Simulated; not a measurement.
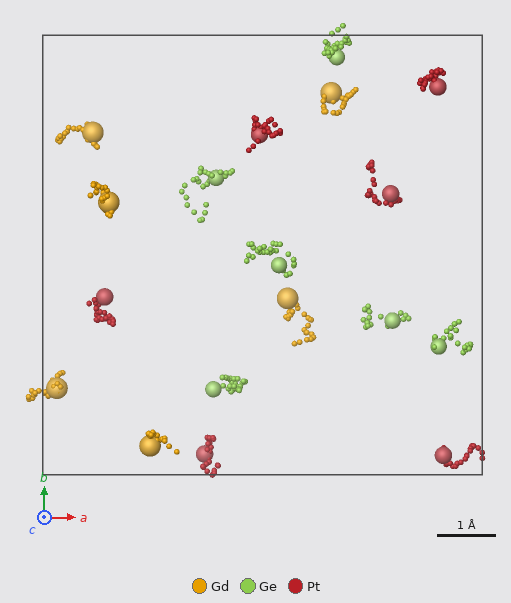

A Born-Oppenheimer molecular dynamics run of an amorphous cell of composition GdGePt (18 atoms in the cell), 468 fs long. Dots mark each atom's position at evenly spaced times, in the colour of its element; spheres stand at the starting positions. Seen along the c axis in the simulation cell.

Level of theory: DFT PBE, scalar-relativistic, plane waves, PAW. Run with plane-wave cutoff 420 eV; k-point mesh 1 × 1 × 1; Gaussian smearing 0.1 eV; spin collinear; Langevin thermostat (NVT); set temperature 2400 K; time step 3 fs; friction 0.04 per fs.

**How do the atoms move?**

Root-mean-square distances from the starting positions over the second half, with the common drift of all atoms taken out: Ge 0.52 Å, Gd 0.46 Å, Pt 0.46 Å. Against the typical shortest distance between atoms in the first frame, about 2.5 Å these are large excursions, but over 468 fs one can't yet tell strong vibration from the start of diffusion.

Limits of the set-up: the periodic images lie only 7.6 Å apart, so the values are limited by the cell's size.

Time and hardware: the PBE dynamics run behind this (18 atoms in its input) took 9.8 min of wall time on 8 threads of Arm Neoverse V2, with a peak memory of 1.1 GiB. The host was shared, so the time is rough. The program was a development build.
